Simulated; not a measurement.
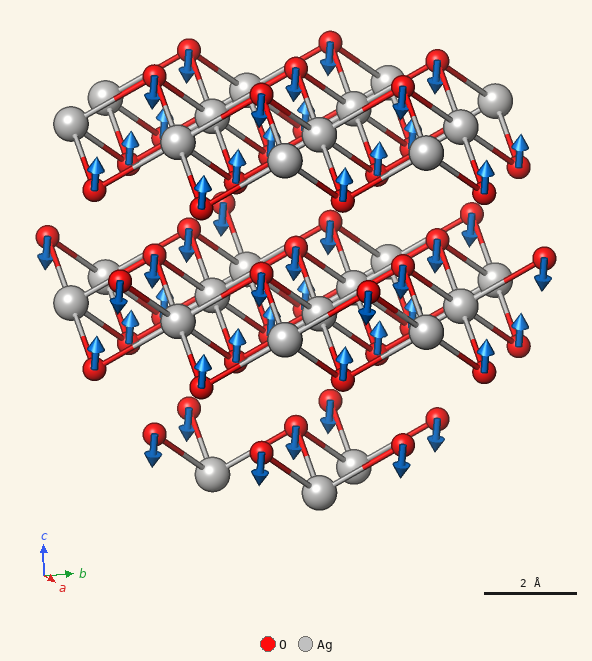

A relaxation of crystalline AgO$_{2}$ (a generated structure, set up in C2/m) (coarse preliminary run). The starting structure is drawn; blue arrows show the displacements (the part carried along by the change of the cell is left out), magnified 5 times.

The picture is a ball-and-stick view of the atoms within 5.8 Å of the atom that moves most (axes of the conventional cell (2 times the calculation's cell)), seen slightly off an axis. Lengths and directions refer to the drawn axes.

Case: Au → Ag, Te → O on all its sites, cell and atoms relaxed.

The calculation used an electronic-structure code, DFT r2SCAN, scalar-relativistic, plane waves, PAW. Settings: plane-wave cutoff 500 eV; k-point mesh 8 × 8 × 6; occupations gaussian; smearing width 0.1 eV; no spin polarisation; cell and atoms relaxed; force threshold 0.05 eV/Å; at most 60 steps.

Q: Which element moves most?

A: Oxygen: up to 0.16 Å, against 0.00 Å for silver.

Q: What did the optimiser do to the structure, and how much energy did it gain?

A: The energy falls by 122 meV per atom in 4 accepted moves (5 points after the start). Largest force component: 1.5 eV/Å at the start, 0.035 eV/Å at the end. Pressure: −13.25 GPa at the start and 0.03 GPa at the end. The SCF was repeated once at an unchanged geometry on a basis and grid sized afresh for the cell, which shifted the energy by 0.4 meV per atom at most. The largest moves relative to the cell, 0.16 Å, are those of O atoms. Ag stays in place. Cell: a 5.593 → 5.566 Å (−0.5 %), b 3.240 → 3.271 Å (+0.9 %), c 3.999 → 3.783 Å (−5.4 %), β 90.0° → 90.7°. Volume −5.0 %. Among the contacts that change: Ag–O 2.222 → 2.102 Å, Ag–O 2.143 → 2.071 Å. Bond angles that change, for instance: Ag–O–Ag 93.6° → 102.1°, O–Ag–O 93.6° → 102.1°, O–Ag–O 86.4° → 77.9°. The space group, which depends on the tolerance, stays C2/m (No. 12).

Limits of the set-up: an odd number of electrons was run without spin polarisation, which fails if the electron would localise.

Run time: the r2SCAN cell relaxation behind this (3 atoms in its input) took 42 s of wall time on one thread of Intel Xeon at 2.7 GHz, with a peak memory of 0.49 GiB. Launch command: `dft run input.yaml --threads 1 --pin off --max-ram 2560MiB --backend cpu --events-out ev --progress --plain --runs-dir out`. The host was shared, so the time is rough. The program was a development build.
